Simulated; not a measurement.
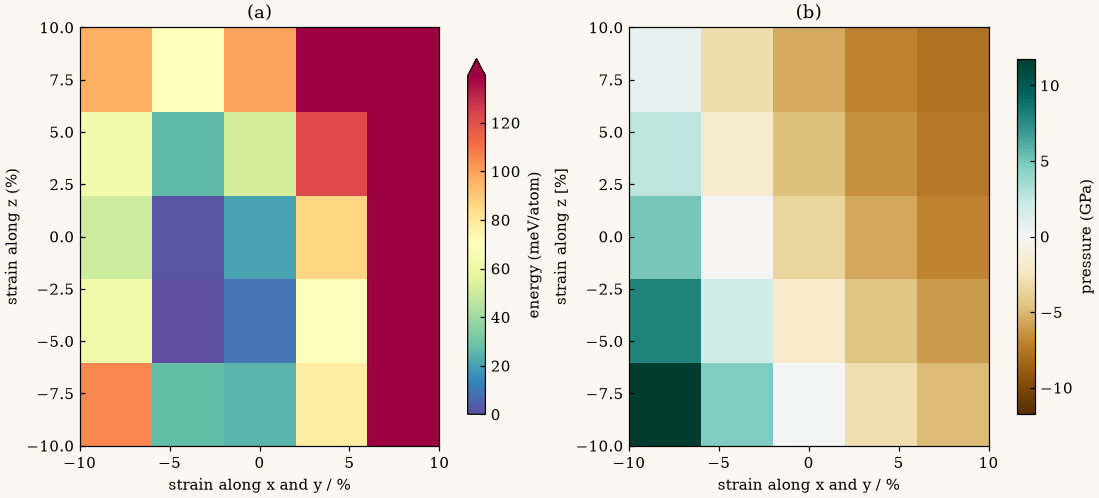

CaCl₂ (Fm-3m, No. 225; 3 atoms in the cell). The cell is strained homogeneously, by one strain along x and y and another along z, with fractional coordinates fixed (x, y and z along the cube axes). The first coordinate is: strain along x and y; the second: strain along z. Grid: 5 × 5 points. Energies are in meV/atom, from the lowest grid point. The reference cell is the one listed in the database, not relaxed at this level. The calculation used DFT LDA, scalar-relativistic, plane waves, PAW. Settings: cutoff 420 eV, k-mesh 6×6×6, gaussian smearing 0.05 eV, no spin polarisation.

Panel (a) is the energy and panel (b) the computed pressure on the same grid.

The picture shows one coloured cell a grid point, one colour for all values above the top of the scale.

### How does the pressure vary over the map, and what is it at the lowest grid point?

It runs from −7.8 GPa at strain along x and y = 8 %, strain along z = 8 % to 11.8 GPa at strain along x and y = −8 %, strain along z = −8 %. At the lowest grid point, strain along x and y = −4 %, strain along z = −4 %, it is 2.0 GPa.
